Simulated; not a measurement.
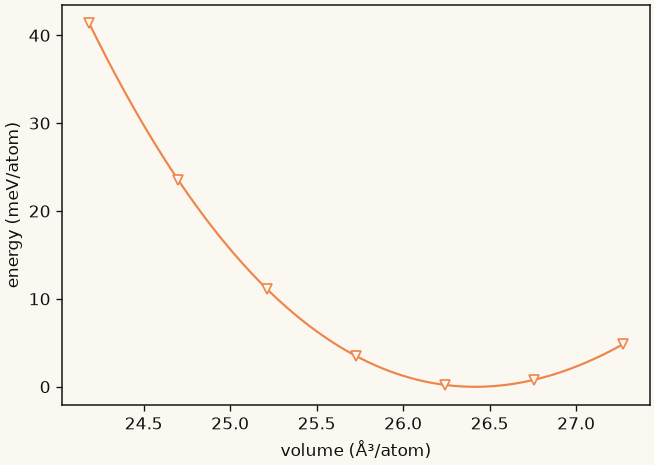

The plot gives the computed energy against volume for InP, space group P6_3mc (No. 186).

The given structure:
```cif
data_structure
_symmetry_space_group_name_H-M 'P 1'
_symmetry_Int_Tables_number 1
_cell_length_a 4.1681
_cell_length_b 4.1681
_cell_length_c 6.8400
_cell_angle_alpha 90.000
_cell_angle_beta 90.000
_cell_angle_gamma 120.000
_cell_volume 102.91
loop_
_atom_site_label
_atom_site_type_symbol
_atom_site_fract_x
_atom_site_fract_y
_atom_site_fract_z
_atom_site_occupancy
In1 In 0.33333 0.66667 0.00020 1
In2 In 0.66667 0.33333 0.50020 1
P1 P 0.33333 0.66667 0.37480 1
P2 P 0.66667 0.33333 0.87480 1
```

How it was computed, with an electronic-structure code: plane-wave DFT, spinors without magnetism; energies at scaled volumes of the given cell, shape and fractions fixed, counted from the fit's minimum, third-order Birch-Murnaghan fit. Level: PBE, spin-orbit coupling, no spin polarisation.

- k mesh: 7×7×4
- occupations: Fermi–Dirac
- smearing width: 0.05 eV
- potentials: built-in PAW
- wave cutoff: 420 eV
- density cutoff: 1680 eV

From this curve and the settings, what does the calculation give for the pressure at the same points?

The pressure falls from 6.46 GPa at volume 24.18 Å³/atom to −1.76 GPa at 27.27 Å³/atom, and changes sign near 26.42 Å³/atom.

```
volume (Å³/atom)  pressure (GPa)
           24.18            6.46
           24.70            4.68
           25.21            3.09
           25.73            1.67
           26.24            0.40
           26.76           -0.74
           27.27           -1.76
```

Limits of the calculation: the atomic fractions, and in a volume scan the shape, are frozen while scaling, which makes layered, chain and framework solids too stiff.

The PBE equation of state with spin-orbit coupling behind this (4 atoms in its input) took 2.1 min on 2 threads of Arm Neoverse V1. The host was shared, so the time is rough. The program was a development build.
